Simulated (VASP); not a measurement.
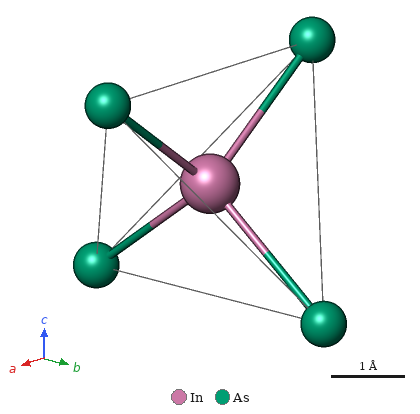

Coordination of In in InGaAs2 (P-4m2). Shape measures S are computed against regular polyhedra or, for capped shapes, the nearer of the equal-edge and equal-bond forms. Origin: a cell listed in the Materials Project, as set up for an electronic-structure calculation.

### What geometry does the central atom have?

InAs4: a slightly distorted tetrahedron (coordination number 4, S = 0.11; next best see-saw, S = 9.2).

### Does the central atom sit at the centroid of its ligands?

Yes, to within 0.01 Å; the site symmetry is -4m2.

### How long are the bonds?

4 × In–As 2.65 Å. The next neighbour, not counted, lies at 4.22 Å.

The PBE single point behind this (4 atoms in its input) took 31 s on one MPI rank of Intel Xeon 6975P-C (Granite Rapids). Launch command: `mpirun -np 1 vasp_std > vasp.out`. The host was shared with other jobs.
